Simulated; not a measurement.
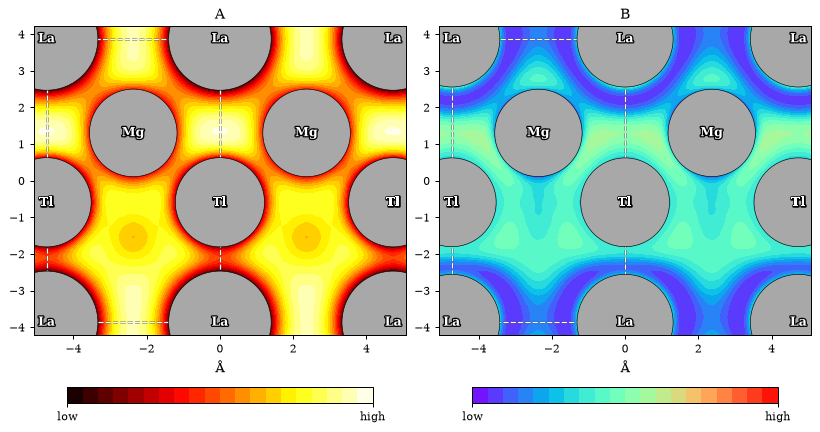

LaMgTl: 2 fields on the (11̄0) plane of the conventional cell, with unlabelled colour scales. Grey discs cover the atomic cores.

Space group P-62m; computed pressure about 3 GPa in this cell.

These are results of an electronic-structure code, DFT, PAW plane waves, r2SCAN, not measurements.

**Match the panels to the quantities (electron localisation function and electrostatic potential energy of an electron).**

Panel A: electrostatic potential energy of an electron (low next to the atoms, rising into the space between them). Panel B: electron localisation function. From the grid: La–Tl (3.28 Å): the ELF is about 0.15 at the midpoint; no shared electron pair shows on this line. La–Mg (3.49 Å): the ELF is about 0.10 at the midpoint: no shared electron pair shows on this line.

Cost: the run behind this (9 atoms in its input) took 2.6 min of wall time on one thread (processor not recorded). The program was a development build.
